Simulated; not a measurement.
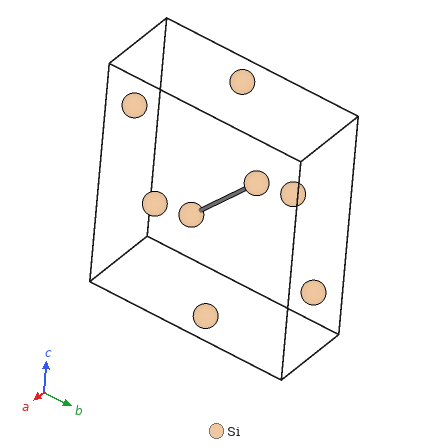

System: Si, space group R-3 (No. 148). The picture shows the cell.

Starting cell:
```xyz
8
Lattice="4.7155 2.7225 1.8887 -4.7155 2.7225 1.8887 0.0000 -5.4450 1.8887" Properties=species:S:1:pos:R:3 pbc="T T T"
Si   -3.2913   -0.8301    2.3569
Si    3.2913    0.8301    3.3093
Si    0.0000    0.0000    4.0367
Si   -0.9268   -3.2654    3.3093
Si   -2.3645    2.4353    3.3093
Si    0.9268    3.2654    2.3569
Si    0.0000    0.0000    1.6295
Si    2.3645   -2.4353    2.3569
```

How it was computed, with an electronic-structure code: homogeneous strain of a crystal along one Voigt pattern with engineering shear, fractional coordinates fixed, by plane-wave density functional theory with PAW datasets, free energies less that of the undisturbed cell; scalar-relativistic. Level: r2SCAN, no spin polarisation.

wave cutoff 500 eV; k mesh 12×12×12; occupations Gaussian; smearing width 0.15 eV; k shift (0, 0, 0) (mesh steps); start relaxed; strain pattern (1, -1, 0, 0, 0, 0) (xx yy zz yz xz xy with engineering shear).

Predict the energy change against strain. The strain takes the values −0.1500, −0.0750, 0.0000, 0.0375, 0.1125.

The energy rises on both sides of the starting structure, which is therefore the lowest of these points. The energy change is 503 meV/atom at strain −0.1500 and 252 meV/atom at 0.1125; the lowest computed point is at strain 0.0000 (0 meV/atom), and no other minimum shows among the points.

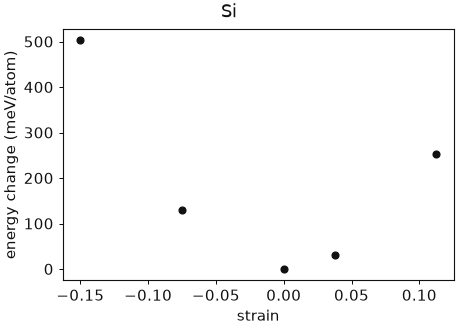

Run times: 5 of the runs behind this (r2SCAN single point; inputs of 8 atoms) needed 60 to 99 s of wall time each (median 81 s), on 2 threads of Arm Neoverse V2 or Intel Xeon 6975P-C (Granite Rapids). Launch command: `dft run input.yaml --threads 2 --pin off --max-ram 5120MiB --backend cpu --events-out ev --progress --plain --runs-dir out`. The hosts were shared, and the program was a development build.
